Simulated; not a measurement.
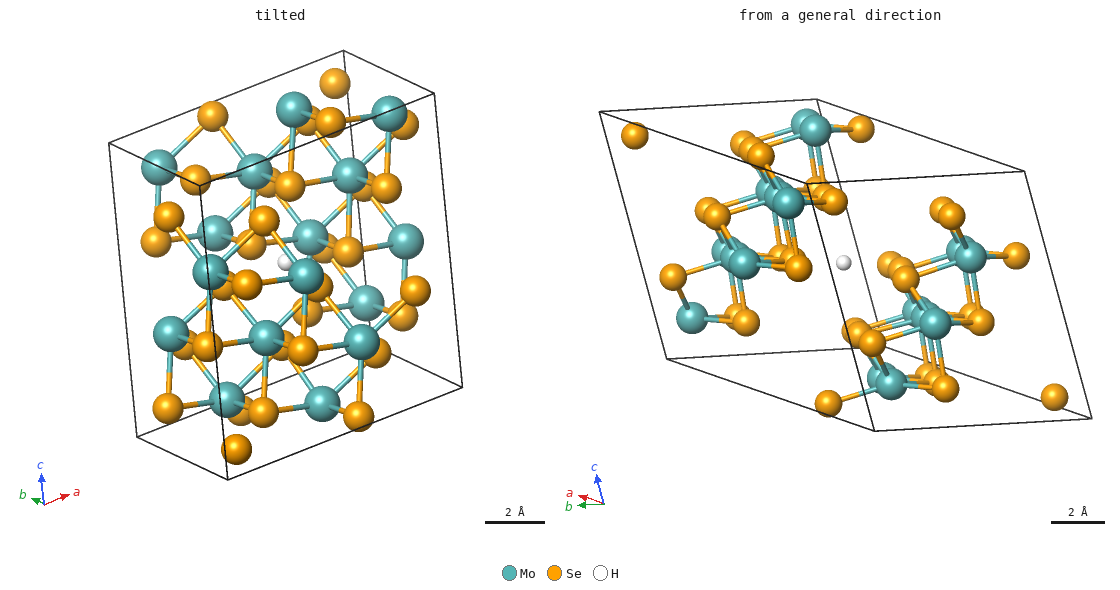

The figure gives a ball-and-stick picture of the atoms, viewed slightly off an axis and from a general direction. Thin lines show the supercell, with boundary atoms drawn in all their periodic places. The host is MoSe$_{2}$, in a cell of 39 sites, and the cell is neutral.

What imperfection does the supercell contain?

An interstitial hydrogen atom. It has no bonds drawn to it. Some metal-metal contacts may not be counted.

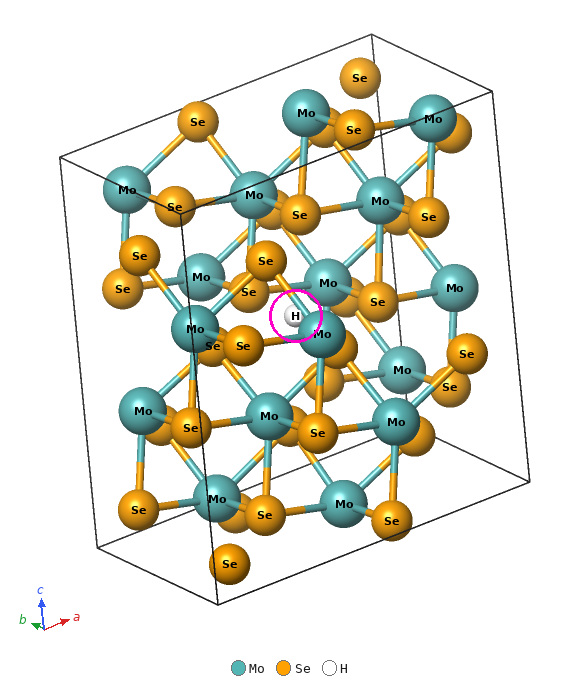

The same cell with a ring at the defect's site.

It goes back to a structure listed in the Materials Project, repeated into a supercell with a point defect put in. Earlier steps of the study, as a rule a relaxation of our own, may have changed the cell and positions, so they can lie some per cent off the listed ones. It was set up as input for a calculation with the program.

Cost: the PBE relaxation behind this (40 atoms in its input) was stopped at its time limit after 31 min of wall time on 4 threads of Arm Neoverse V2, with a peak memory of 6.4 GiB. The machine was shared, and the program was a development build.
